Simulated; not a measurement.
Start from this file.

```xyz
6
Lattice="3.2168 0.0000 0.0000 0.0000 3.2168 0.0000 0.0000 0.0000 7.8730" Properties=species:S:1:pos:R:3 pbc="T T T"
Si    0.0000    0.0000    2.6382
Si    1.6084    1.6084    1.2983
Mo    1.6084    1.6084    3.6365
Si    1.6084    1.6084    6.5748
Si    0.0000    0.0000    5.2348
Mo    0.0000    0.0000    7.5730
```

### Summarise the structure in words.

The solid is Si₂Mo. The symmetry is that of I4mm (No. 107), on a body-centred tetragonal lattice. It has 6 atoms to the cell (4 Si, 2 Mo). Mo is linked to ten Si at 2.34 to 2.94 Å. Not all metal-metal contacts are counted. The bonds build a three-dimensional framework.

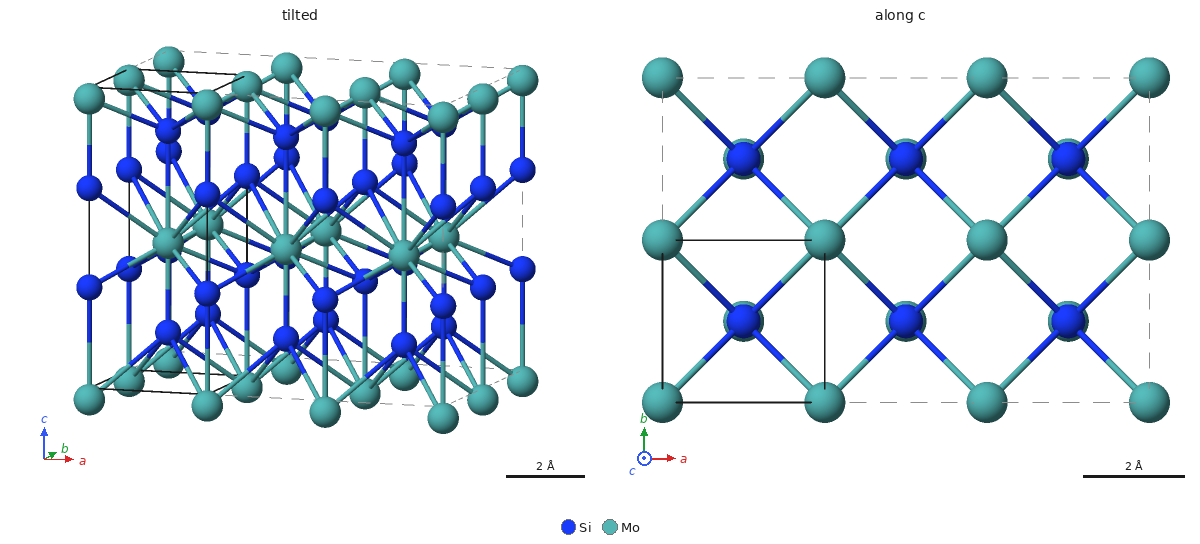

Ball-and-stick representation of a periodic structure, projected slightly off an axis and along the c axis. The drawing covers 3×2×1 cells, and the solid lines enclose one conventional unit cell.

Starting structure: a structure as deposited in the Crystallography Open Database. The cell was then strained or its atoms displaced on purpose. It went into a calculation with the program.

At this level of theory the cell isn't at rest (compressed, at 8 GPa and force components up to 4.1 eV/Å), so its distances can differ from those at equilibrium, the more so the softer the solid.

The PBE single point behind this (3 atoms in its input) took 19 s of wall time on 2 threads of Arm Neoverse V1, with a peak memory of 0.69 GiB. Launch command: `dft run input.yaml --threads 2 --pin off --max-ram 5120MiB --backend cpu --events-out ev --progress --plain --runs-dir out`. The host was shared with other jobs. The program was a development build.
